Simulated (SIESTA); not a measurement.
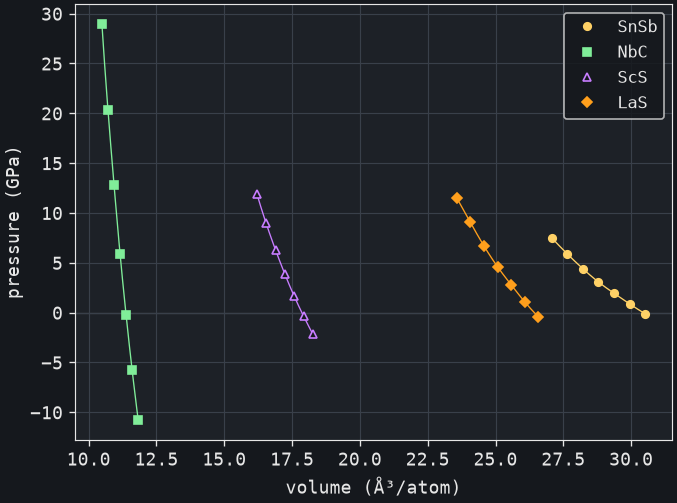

Method: DFT in numerical atomic orbitals with pseudopotentials, no spin polarisation; energies at scaled volumes of the given cell, shape and fractions fixed, counted from the fit's minimum, third-order Birch-Murnaghan fit (SIESTA 5.4.2). Level: PBE.

- occupations: Fermi–Dirac
- smearing width: 0.05 eV
- potentials: PseudoDojo 0.4 standard NC

Pressure against volume, with one curve for each compound, for LaS, NbC, ScS and SnSb (all in space group Fm-3m (No. 225)).

Settings that differ: SnSb: k mesh 8×8×8; NbC: k mesh 10×10×10; ScS: k mesh 9×9×9; LaS: k mesh 8×8×8.

The fitted equilibrium volumes, smallest first, are NbC 11.370, ScS 17.859, LaS 26.436, SnSb 30.408 Å³/atom. The fitted bulk moduli, smallest first, are SnSb 48.9, LaS 77.1, ScS 100.3, NbC 299.8 GPa. For SnSb, the pressure falls from 7.52 GPa at volume 27.07 Å³/atom to −0.12 GPa at 30.52 Å³/atom, and changes sign near 30.45 Å³/atom. For NbC, the pressure falls from 28.96 GPa at volume 10.49 Å³/atom to −10.79 GPa at 11.83 Å³/atom, and changes sign near 11.37 Å³/atom. For ScS, the pressure falls from 11.94 GPa at volume 16.20 Å³/atom to −2.18 GPa at 18.27 Å³/atom, and changes sign near 17.86 Å³/atom.

Keep in mind: the fit and the printed pressures may not fully agree, or the minimum may lie near the end of the range (SnSb).

Time and hardware: 4 timed runs behind this (PBE equation of state; inputs of 2 atoms) took 4.5 to 14 min of wall time each, on one thread of Arm Neoverse V1 or Arm Neoverse V2. The hosts were shared, so the times are rough.
